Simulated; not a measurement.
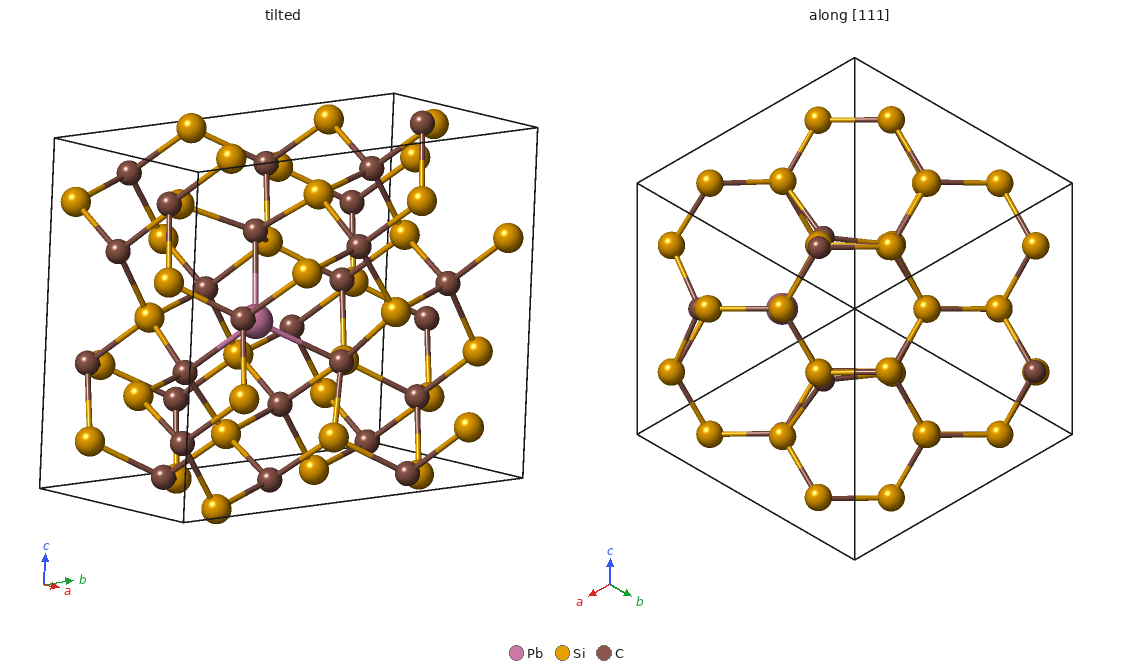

The structure above is drawn in ball-and-stick style and viewed slightly off an axis and along [111]. The simulation cell is outlined; an atom on or near a face, edge or corner is repeated at each equivalent position. Cell: a = 7.999 Å, b = 7.999 Å, c = 7.999 Å, α = 84.05°, β = 84.05°, γ = 84.05°.

Chemical formula Si23PbC24. The space group is R3 (No. 146); the lattice is rhombohedral (trigonal R). Cell content 23 Si, 1 Pb, 24 C; Z = 1. Pb bonds to four C in a tetrahedral arrangement at about 2.2 Å. About every Si there are four C in a tetrahedral arrangement at about 1.9 Å. With all contacts inside bonding distance counted, the coordination numbers are C 4. The bonds build a three-dimensional framework.

The structure comes from a structure listed in the Materials Project, repeated into a supercell with a point defect put in. The atoms were relaxed in a fixed cell with DFT PBE, scalar-relativistic, plane waves, PAW.

A run of the PBE relaxation behind this (48 atoms in its input) needed 59 s of wall time on 4 threads of Arm Neoverse V1, with a peak memory of 1.1 GiB. The host was shared with other jobs. The program was a development build.
